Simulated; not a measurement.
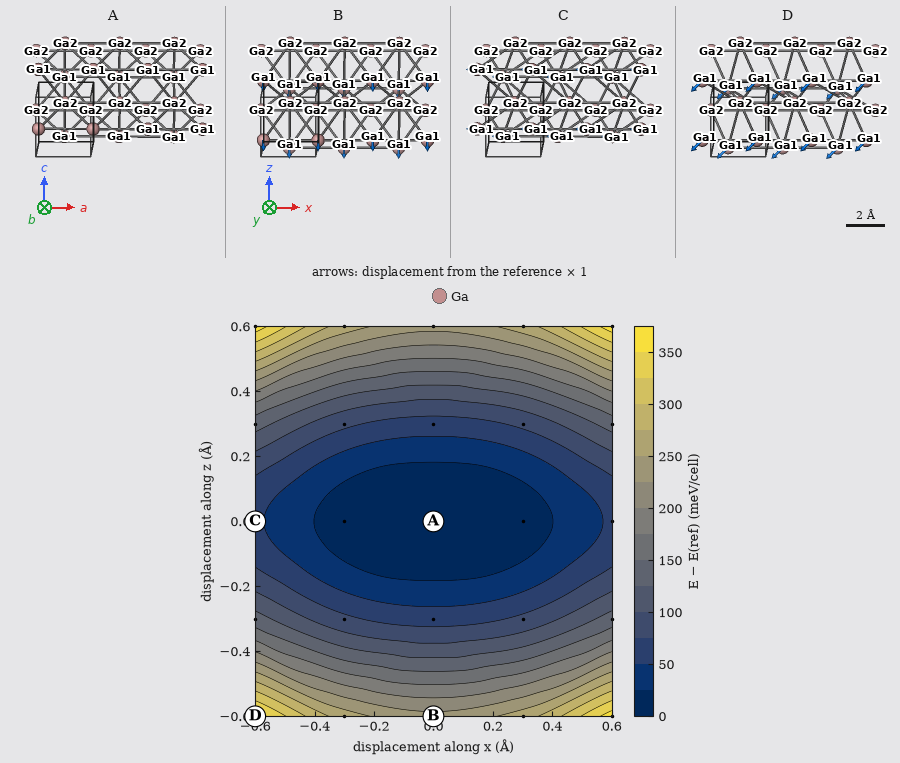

Energy scan for crystalline Ga (Cmcm), in which Ga1 (one in each cell of 2 atoms) is moved over the plane of the Cartesian directions x and z, all else fixed. The map is interpolated between the computed points (dots). The lettered frames are marked on it. A ball-and-stick model of the conventional cell (2 times the calculation's cell), repeated 3 × 1 × 2 with one cell outlined, seen nearly along the normal of the scanned plane. Blue arrows: displacements from the reference. Lengths and directions refer to the drawn axes.

Method: DFT PBEsol, scalar-relativistic, plane waves, PAW. Settings: plane-wave cutoff 420 eV; k-point mesh 18 × 18 × 16; occupations gaussian; smearing width 0.15 eV; no spin polarisation. Energies (free energies at the smearing named) are counted from the cell as listed in its source, which wasn't relaxed.

Where is the lowest point of the map, and what else does it tell?

In pairs of (displacement along x (Å); displacement along z (Å)): the lowest computed point lies at (0.00, 0.00) (0 meV/cell), the highest at (−0.60, −0.60), (−0.60, 0.60), (0.60, −0.60), (0.60, 0.60) (364 meV/cell).  Over the ranges scanned the energy rises more along the second axis, the displacement along z. The frames lie at A (0.00, 0.00): 0 meV/cell, B (0.00, −0.60): 233 meV/cell, C (−0.60, 0.00): 54 meV/cell, D (−0.60, −0.60): 364 meV/cell.

Run times: 9 of the runs behind this (PBEsol single point; inputs of 2 atoms) took 31 to 80 s of wall time each (median 60 s), on one thread of Arm Neoverse V1 or Arm Neoverse V2. Launch command: `dft run input.yaml --threads 1 --pin off --max-ram 2560MiB --backend cpu --events-out ev --progress --plain --runs-dir out`. The hosts were shared, and the program was a development build.
